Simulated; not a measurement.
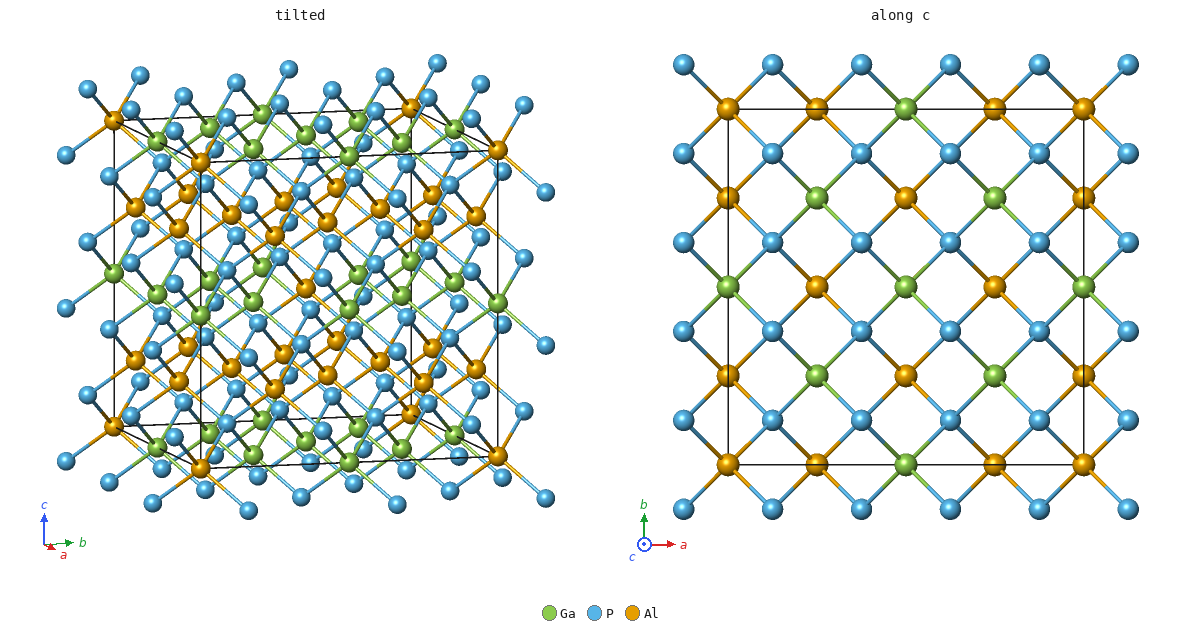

Ball-and-stick representation of a periodic structure, projected slightly off an axis and along the c axis. The drawn cell (a repeat of the simulation cell) is outlined; an atom on or near a face, edge or corner is repeated at each equivalent position. Some atoms of the next cells are drawn as well.

Cell dimensions are a = 11.02 Å, b = 11.02 Å, c = 11.00 Å, α = 90.00°, β = 90.00°, γ = 90.00°.

The composition is Al9Ga7P16.

How many neighbours does Ga have, and of what kind?

Four P in a tetrahedral arrangement at about 2.4 Å.

To which atoms is each Al bonded?

Each Al has four P in a tetrahedral arrangement at about 2.4 Å.

How far does the bonding extend?

The bonds build a three-dimensional framework.

The cell started as a structure listed in the Materials Project, repeated into a supercell with a point defect put in. The atoms were relaxed in a fixed cell with DFT PBE, scalar-relativistic, plane waves, PAW.

Run time: the PBE relaxation behind this (32 atoms in its input) needed 54 s of wall time on 4 threads of Intel Xeon Platinum 8488C (Sapphire Rapids), with a peak memory of 1.9 GiB. The host was shared, and the program was a development build.
